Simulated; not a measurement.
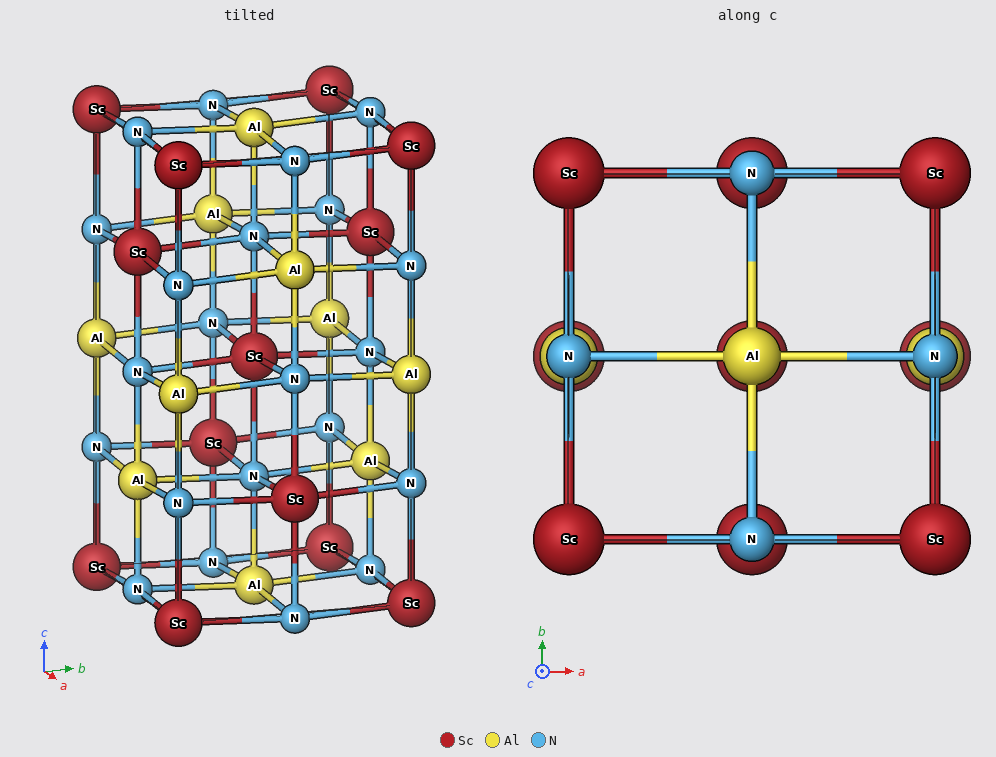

Crystal structure, ball-and-stick style, seen slightly off an axis and along the c axis. One conventional unit cell is framed, with atoms on its boundary repeated.

The cell is given by a = 4.393 Å, b = 4.393 Å, c = 8.393 Å, α = 90.00°, β = 90.00°, γ = 90.00°.

What ratio of elements does the structure have?

Answer. ScAlN2. The cell holds 4 Sc, 4 Al, 8 N, counting shared atoms by their share.

State the space group and its number.

Answer. I4_1/amd (No. 141), with Sc on 4a, Al on 4b and N on 8e.

Give the coordination environment of Sc.

Answer. Six N in an octahedral arrangement at about 2.2 Å.

What is the coordination of N?

Answer. Each N has three Al and three Sc in a distorted octahedral arrangement (about 2.0 to 2.2 Å to Al, 2.2 Å to Sc).

Is the bonded network molecular, chain-like, layered or three-dimensional?

Answer. The bonds build a three-dimensional framework.

The cell started as a structure listed in the Materials Project. The geometry was optimised with the program, DFT PBE, scalar-relativistic, plane waves, PAW.

A run of the PBE cell relaxation behind this (8 atoms in its input) took 44 s of wall time on 2 threads of Arm Neoverse V2, with a peak memory of 0.52 GiB. The host was shared, so the time is rough. The program was a development build.
